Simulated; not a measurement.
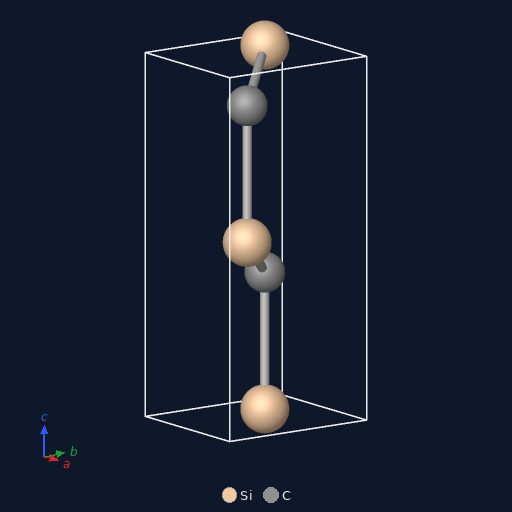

System: SiC, space group P6_3mc (No. 186). The picture shows the cell.

Starting cell:
```xyz
4
Lattice="3.0752 0.0000 0.0000 -1.5376 2.6632 0.0000 0.0000 0.0000 5.0482" Properties=species:S:1:pos:R:3 pbc="T T T"
Si    0.0000    1.7755    0.0232
Si    1.5376    0.8877    2.5473
C     0.0000    1.7755    1.9203
C     1.5376    0.8877    4.4444
```

Computed with an electronic-structure code: all atoms of one element of a crystal moved along a line, all else fixed, by plane-wave density functional theory with PAW datasets, free energies less that of the undisturbed cell; scalar-relativistic. Level: r2SCAN, no spin polarisation.

```csv
setting,value
wave cutoff,500 eV
k mesh,12×12×6
occupations,Gaussian
smearing width,0.05 eV
k shift,"(0, 0, 0) (mesh steps)"
start,relaxed
moved element,Si
direction,"(-0.8166, -0.4715, -0.333) (Cartesian unit vector)"
```

Predict the energy change against displacement. The displacement takes the values −0.500, −0.250, 0.000, 0.125, 0.375 Å.

The energy rises on both sides of the starting structure, which is therefore the lowest of these points. The energy change is 3.78 eV/cell at displacement −0.500 Å and 3.51 eV/cell at 0.375 Å; the lowest computed point is at displacement 0.000 Å (0.00 eV/cell), and no other minimum shows.

```
displacement (Å)  energy change (eV/cell)
          -0.500                     3.78
          -0.250                     1.08
           0.000                     0.00
           0.125                     0.33
           0.375                     3.51
```

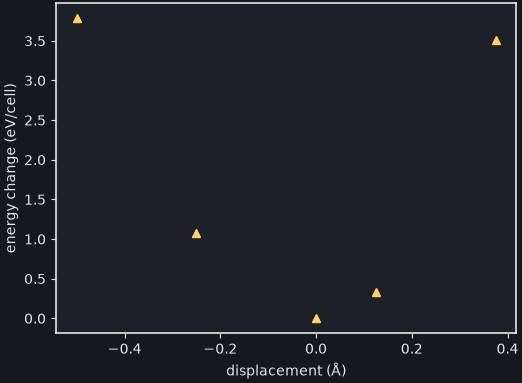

Run times: 5 of the runs behind this (r2SCAN single point; inputs of 4 atoms) took 16 to 60 s of wall time each (median 44 s), on one thread of Intel Xeon at 2.5 GHz (Skylake/Cascade Lake). Launch command: `dft run input.yaml --threads 1 --pin off --max-ram 2560MiB --backend cpu --events-out ev --progress --plain --runs-dir out`. The hosts were shared, and the program was a development build.
